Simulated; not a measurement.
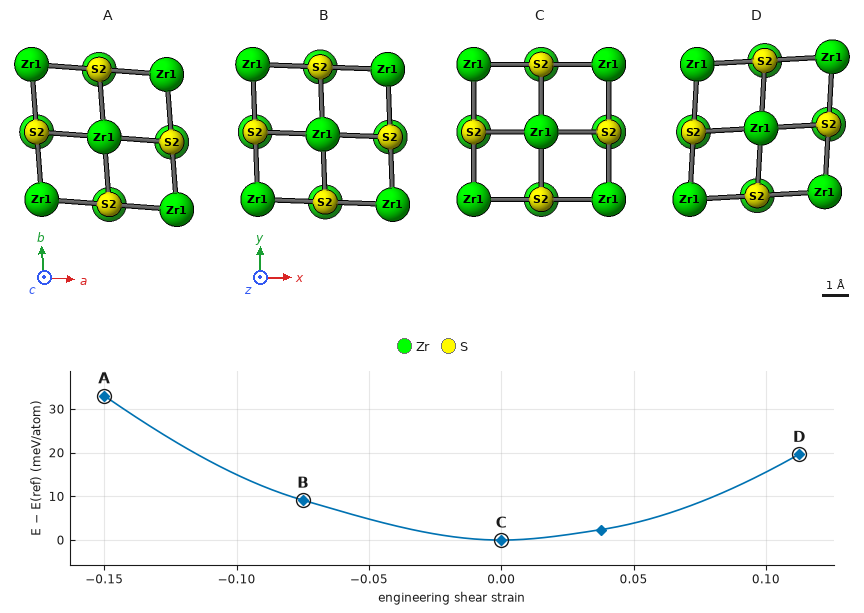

A scan of a crystal of ZrS (Fm-3m): the cell is strained in shear in the xy plane, with the atoms kept at their fractional coordinates. x, y and z are the Cartesian axes of the input. The lettered frames are marked on the plot. The picture is a ball-and-stick view of the conventional cell (4 times the calculation's cell), seen along the c axis. Lengths and directions refer to the drawn axes.

All numbers below come from DFT r2SCAN, scalar-relativistic, plane waves, PAW. (plane-wave cutoff 500 eV; k-point mesh 20 × 20 × 20; occupations gaussian; smearing width 0.15 eV; no spin polarisation). Energies (free energies at the smearing named) are counted from the relaxed crystal.

### Describe the profile.

Of the computed points the lowest is at the strain 0.00, 0.0 meV/atom. The end points stand at 33.0 meV/atom (−0.15) and 19.6 meV/atom (0.1125). The distortion takes the space group from Fm-3m to Immm. At the strain −0.15 the cell of the drawing goes a 5.225 → 5.240 Å, b 5.225 → 5.240 Å, γ 90.0° → 98.6°.

The computed points:

```tsv
engineering shear strain	E − E(ref) (meV/atom)
−0.1500	33.0
−0.0750	9.1
0.0000	0.0
0.0375	2.4
0.1125	19.6
```

Run times: 5 of the runs behind this (r2SCAN single point; inputs of 2 atoms) took 43 s to 3.5 min of wall time each (median 3 min), on one thread of Intel Xeon at 2.5 GHz (Skylake/Cascade Lake). Launch command: `dft run input.yaml --threads 1 --pin off --max-ram 2560MiB --backend cpu --events-out ev --progress --plain --runs-dir out`. The hosts were shared with other jobs. The program was a development build.
